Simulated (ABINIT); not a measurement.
# SiO2: geometry relaxation (part 1 of 4)

The run: geometry relaxation of SiO2 (P6₄22, 9 atoms in the cell). Method and program: Kohn-Sham DFT of a periodic cell, LDA, JTH PAW LDA v2.0, no spin polarisation (ABINIT 10.8.3).

The structure derives from a Materials Project entry.

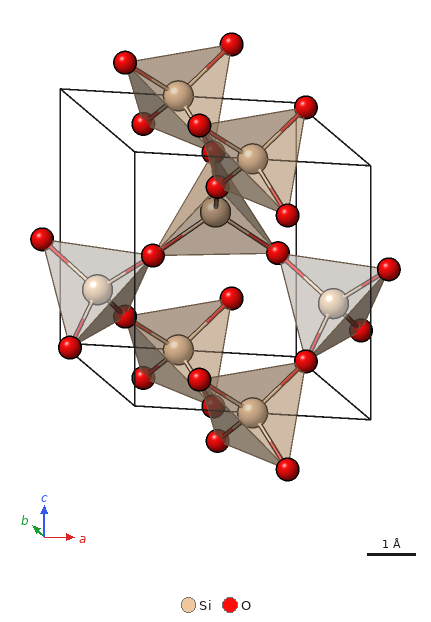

**Figure 1.** The structure as given in the input (polyhedral view of the cell of the calculation, seen slightly off an axis; polyhedra are completed across the faces of the cell). An atom can appear more than once, as a periodic image.

Input file:
```
# Pseudopotentials
pp_dirpath "./"
pseudos "Si.LDA_PW-JTH.xml, O.LDA_PW-JTH.xml"

# Structure
acell 3*1.0 Angstrom
rprim
     5.0605222284     0.0000000000     0.0000000000
    -2.5302611142     4.3825408062     0.0000000000
     0.0000000000     0.0000000000     5.5413533100
ntypat 2
znucl 14 8
natom 9
typat 1 1 1 2 2 2 2 2 2
xred
     0.5000000000     0.0000000000     0.0000000000
     0.5000000000     0.5000000000     0.6666666667
     0.0000000000     0.5000000000     0.3333333333
     0.2086053700     0.7913946300     0.1666666667
     0.2086053700     0.4172107400     0.5000000000
     0.4172107400     0.2086053700     0.8333333333
     0.7913946300     0.2086053700     0.1666666667
     0.7913946300     0.5827892600     0.5000000000
     0.5827892600     0.7913946300     0.8333333333
chkprim 0
chksymtnons 0
tolsym 1.0e-6

# Plane-wave basis
ecut 23.0
pawecutdg 45.0
pawovlp -1

# k points
kptopt 1
ngkpt 4 4 4
nshiftk 1
shiftk 0.0 0.0 0.0

# Exchange and correlation
ixc 7

# Bands and occupations
nband 30
occopt 3
tsmear 0.05 eV

# SCF cycle
nstep 100
tolvrs 1.0e-9

# Output
iomode 3
prtwf 0
prtden 0
prteig 0
prtebands 0

# Relaxation
ionmov 2
ntime 60
tolmxf 0.0005
optcell 2
dilatmx 1.08
ecutsm 0.5
```

Command:
```bash
abinit run.abi > log 2>&1
```

The program's output:
```
.Version 10.8.3 of ABINIT
 Symmetries : space group P6_4 2 2 (#181); Bravais hP (primitive hexag.)
================================================================================
 Values of the parameters that define the memory need of the present run
     intxc =       0    ionmov =       2      iscf =      17    lmnmax =       8
     lnmax =       4     mgfft =      50  mpssoang =       2    mqgrid =    3416
     natom =       9  nloc_mem =       2    nspden =       1   nspinor =       1
    nsppol =       1      nsym =      12    n1xccc =       1    ntypat =       2
    occopt =       3   xclevel =       1
       mpw =        5526          nfft =      115200          nkpt =          12
 PAW method is used; the additional fine FFT grid is defined by:
   mgfftf=        72    nfftf =    294912
================================================================================
================================================================================

--------------------------------------------------------------------------------
------------- Echo of variables that govern the present computation ------------
--------------------------------------------------------------------------------
 -outvars: echo values of preprocessed input variables --------
            acell      1.8897261259E+00  1.8897261259E+00  1.8897261259E+00 Bohr
              amu      2.80855000E+01  1.59994000E+01
          chkprim           0
      chksymtnons           0
          dilatmx      1.08000000E+00
             ecut      2.30000000E+01 Hartree
           ecutsm      5.00000000E-01 Hartree
           ionmov           2
              ixc           7
         kptrlatt        4    0    0      0    4    0      0    0    4
          kptrlen      3.82520043E+01
            natom           9
            nband          30
            ngfft          48      48      50
          ngfftdg          64      64      72
             nkpt          12
            nstep         100
             nsym          12
            ntime          60
           ntypat           2
           occopt           3
          optcell           2
        pawecutdg      4.50000000E+01 Hartree
          pawovlp     -1.0000000000E+00
           prtden           0
        prtebands           0
           prteig           0
            prtwf           0
            rprim      5.0605222284E+00  0.0000000000E+00  0.0000000000E+00
                      -2.5302611142E+00  4.3825408062E+00  0.0000000000E+00
                       0.0000000000E+00  0.0000000000E+00  5.5413533100E+00
          spgroup         181
           tolmxf      5.00000000E-04
           tolsym      1.00000000E-06
           tolvrs      1.00000000E-09
           tsmear      1.83746611E-03 Hartree
            typat      1  1  1  2  2  2  2  2  2
           useylm           1
           xangst      2.5302611142E+00  0.0000000000E+00 -1.0253563387E-16
                       1.2651305571E+00  2.1912704031E+00  3.6942355400E+00
                      -1.2651305571E+00  2.1912704031E+00  1.8471177700E+00
                      -9.4678294643E-01  3.4683192598E+00  9.2355888500E-01
                       2.8638095672E-16  1.8284430928E+00  2.7706766550E+00
                       1.5834781678E+00  9.1422154642E-01  4.6177944250E+00
                       3.4770440606E+00  9.1422154642E-01  9.2355888500E-01
                       2.5302611142E+00  2.5540977134E+00  2.7706766550E+00
                       9.4678294643E-01  3.4683192598E+00  4.6177944250E+00
            xcart      4.7815005329E+00  0.0000000000E+00 -1.9376426617E-16
                       2.3907502664E+00  4.1409009297E+00  6.9810934152E+00
                      -2.3907502664E+00  4.1409009297E+00  3.4905467076E+00
                      -1.7891604694E+00  6.5541735182E+00  1.7452733538E+00
                       5.4118157588E-16  3.4552566823E+00  5.2358200614E+00
                       2.9923400634E+00  1.7276283411E+00  8.7263667690E+00
                       6.5706610023E+00  1.7276283411E+00  1.7452733538E+00
                       4.7815005329E+00  4.8265451771E+00  5.2358200614E+00
                       1.7891604694E+00  6.5541735182E+00  8.7263667690E+00
             xred      5.0000000000E-01  0.0000000000E+00 -1.8503717077E-17
                       5.0000000000E-01  5.0000000000E-01  6.6666666667E-01
                       2.6900135850E-18  5.0000000000E-01  3.3333333333E-01
                       2.0860537000E-01  7.9139463000E-01  1.6666666667E-01
                       2.0860537000E-01  4.1721074000E-01  5.0000000000E-01
                       4.1721074000E-01  2.0860537000E-01  8.3333333333E-01
                       7.9139463000E-01  2.0860537000E-01  1.6666666667E-01
                       7.9139463000E-01  5.8278926000E-01  5.0000000000E-01
                       5.8278926000E-01  7.9139463000E-01  8.3333333333E-01
            znucl       14.00000    8.00000

================================================================================

 chkinp: Checking input parameters for consistency.

================================================================================
== DATASET  1 ==================================================================

--- !DatasetInfo
iteration_state: {dtset: 1, }
dimensions: {natom: 9, nkpt: 12, mband: 30, nsppol: 1, nspinor: 1, nspden: 1, mpw: 5526, }
cutoff_energies: {ecut:  23.0, pawecutdg:  45.0, }
electrons: {nelect:   4.80000000E+01, charge:   0.00000000E+00, occopt:   3.00000000E+00, tsmear:   1.83746611E-03, }
meta: {optdriver: 0, ionmov: 2, optcell: 2, iscf: 17, paral_kgb: 0, }
...

 Exchange-correlation functional for the present dataset will be:
  LDA: Perdew-Wang 92 LSD fit to Ceperley-Alder data - ixc=7
  J.P.Perdew and Y.Wang, PRB 45, 13244 (1992)

 Real(R)+Recip(G) space primitive vectors, cartesian coordinates (Bohr,Bohr^-1):
 R(1)=  9.5630011  0.0000000  0.0000000  G(1)=  0.1045697  0.0603733  0.0000000
 R(2)= -4.7815005  8.2818019  0.0000000  G(2)=  0.0000000  0.1207467  0.0000000
 R(3)=  0.0000000  0.0000000 10.4716401  G(3)=  0.0000000  0.0000000  0.0954960
 Unit cell volume ucvol=  8.2934217E+02 bohr^3
 Angles (23,13,12)=  9.00000000E+01  9.00000000E+01  1.20000000E+02 degrees

 Coarse grid specifications (used for wave-functions):

 getcut: wavevector=  0.0000  0.0000  0.0000  ngfft=  48  48  50
         ecut(hartree)=     26.827   => boxcut(ratio)=   2.04787

 Fine grid specifications (used for densities):

 getcut: wavevector=  0.0000  0.0000  0.0000  ngfft=  64  64  72
         ecut(hartree)=     52.488   => boxcut(ratio)=   2.05206

--- Pseudopotential description ------------------------------------------------
- pspini: atom type   1  psp file is ./Si.LDA_PW-JTH.xml
 Pseudopotential format is: paw10
 basis_size (lnmax)=  4 (lmn_size=  8), orbitals=   0   0   1   1
 Spheres core radius: rc_sph= 1.90944987
 Shapefunction is BESSEL type: shapef(r,l)=aa(1,l)*jl(q(1,l)*r)+aa(2,l)*jl(q(2,l)*r)
 Radius for shape functions =  1.60149249
 Compensation charge density is not taken into account in XC energy/potential

- pspini: atom type   2  psp file is ./O.LDA_PW-JTH.xml
 Pseudopotential format is: paw10
 basis_size (lnmax)=  4 (lmn_size=  8), orbitals=   0   0   1   1
 Spheres core radius: rc_sph= 1.41465230
 Shapefunction is SIN type: shapef(r)=[sin(pi*r/rshp)/(pi*r/rshp)]**2
 Radius for shape functions =  1.20231231
 Compensation charge density is not taken into account in XC energy/potential

   1.87334636E+03                                ecore*ucvol(ha*bohr**3)
--------------------------------------------------------------------------------

================================================================================

=== [ionmov= 2] Broyden-Fletcher-Goldfarb-Shanno method (forces)
================================================================================

--- Iteration: ( 1/60) Internal Cycle: (1/1)
--------------------------------------------------------------------------------

---SELF-CONSISTENT-FIELD CONVERGENCE--------------------------------------------

--- !BeginCycle
iteration_state: {dtset: 1, itime: 1, icycle: 1, }
solver: {iscf: 17, nstep: 100, nline: 4, wfoptalg: 10, }
tolerances: {tolvrs: 1.00E-09, }
...

     iter   Etot(hartree)      deltaE(h)  residm     nres2
 ETOT  1  -109.70937076300    -1.097E+02 4.849E-02 1.722E+02
 ETOT  2  -109.48267368081     2.267E-01 2.626E-02 5.997E+01
 ETOT  3  -109.42602452575     5.665E-02 3.576E-03 3.395E+00
 ETOT  4  -109.42364019526     2.384E-03 1.497E-03 6.714E-02
 ETOT  5  -109.42391420135    -2.740E-04 6.891E-04 1.178E-02
 ETOT  6  -109.42396889688    -5.470E-05 3.553E-04 1.445E-03
 ETOT  7  -109.42398669969    -1.780E-05 1.609E-04 1.720E-04
 ETOT  8  -109.42398944378    -2.744E-06 1.251E-04 1.069E-05
 ETOT  9  -109.42399001770    -5.739E-07 4.994E-05 8.382E-07
 ETOT 10  -109.42399018731    -1.696E-07 6.907E-05 3.616E-07
 ETOT 11  -109.42399023880    -5.149E-08 2.049E-05 8.130E-08
 ETOT 12  -109.42399025447    -1.566E-08 4.169E-05 1.392E-08
 ETOT 13  -109.42399025966    -5.196E-09 1.213E-05 8.082E-10

 At SCF step   13       nres2   =  8.08E-10 < tolvrs=  1.00E-09 =>converged.

 Cartesian components of stress tensor (hartree/bohr^3)
  sigma(1 1)=  9.49974515E-05  sigma(3 2)=  0.00000000E+00
  sigma(2 2)=  9.49974515E-05  sigma(3 1)=  0.00000000E+00
  sigma(3 3)=  9.24876825E-05  sigma(2 1)=  0.00000000E+00

--- !ResultsGS
iteration_state: {dtset: 1, itime: 1, icycle: 1, }
comment   : Summary of ground state results
lattice_vectors:
- [  9.5630011,   0.0000000,   0.0000000, ]
- [ -4.7815005,   8.2818019,   0.0000000, ]
- [  0.0000000,   0.0000000,  10.4716401, ]
lattice_lengths: [   9.56300,    9.56300,   10.47164, ]
lattice_angles: [ 90.000,  90.000, 120.000, ] # degrees, (23, 13, 12)
lattice_volume:   8.2934217E+02
convergence: {deltae: -5.196E-09, res2:  8.082E-10, residm:  1.213E-05, diffor: null, }
etotal    :  -1.09423990E+02
entropy   :   0.00000000E+00
fermie    :   1.42827059E-01
cartesian_stress_tensor: # hartree/bohr^3
- [  9.49974515E-05,   0.00000000E+00,   0.00000000E+00, ]
- [  0.00000000E+00,   9.49974515E-05,   0.00000000E+00, ]
- [  0.00000000E+00,   0.00000000E+00,   9.24876825E-05, ]
pressure_GPa:  -2.7703E+00
xred      :
- [  5.0000E-01,   0.0000E+00,  -1.8504E-17, Si]
- [  5.0000E-01,   5.0000E-01,   6.6667E-01, Si]
- [  2.6900E-18,   5.0000E-01,   3.3333E-01, Si]
- [  2.0861E-01,   7.9139E-01,   1.6667E-01,  O]
- [  2.0861E-01,   4.1721E-01,   5.0000E-01,  O]
- [  4.1721E-01,   2.0861E-01,   8.3333E-01,  O]
- [  7.9139E-01,   2.0861E-01,   1.6667E-01,  O]
- [  7.9139E-01,   5.8279E-01,   5.0000E-01,  O]
- [  5.8279E-01,   7.9139E-01,   8.3333E-01,  O]
cartesian_forces: # hartree/bohr
- [ -0.00000000E+00,   4.81867632E-20,  -2.67850952E-31, ]
- [  8.79903313E-31,   4.81867632E-20,  -6.69627380E-30, ]
- [ -6.59927485E-31,   4.81867632E-20,  -2.67850952E-31, ]
- [  1.56586323E-03,  -9.04051558E-04,  -1.87495666E-30, ]
- [ -0.00000000E+00,   1.80810312E-03,  -2.67850952E-31, ]
- [  1.56586323E-03,   9.04051558E-04,  -2.67850952E-31, ]
- [ -1.56586323E-03,   9.04051558E-04,   1.01783362E-29, ]
- [ -0.00000000E+00,  -1.80810312E-03,  -2.67850952E-31, ]
- [ -1.56586323E-03,  -9.04051558E-04,  -2.67850952E-31, ]
force_length_stats: {min:   4.81867632E-20, max:   1.80810312E-03, mean:   1.20540208E-03, }
...

 Integrated electronic density in atomic spheres:
 ------------------------------------------------
 Atom  Sphere_radius  Integrated_density
    1        1.90945          2.01773355
    2        1.90945          2.01773355
    3        1.90945          2.01773355
    4        1.41465          4.71441675
    5        1.41465          4.71441675
    6        1.41465          4.71441675
    7        1.41465          4.71441675
    8        1.41465          4.71441675
    9        1.41465          4.71441675

---OUTPUT-----------------------------------------------------------------------
```

A run of the LDA cell relaxation behind this (9 atoms in its input) took 6.7 min (wall time) on one thread of AMD EPYC 7R43 (Zen 3). The host was shared with other jobs, which can slow a run.
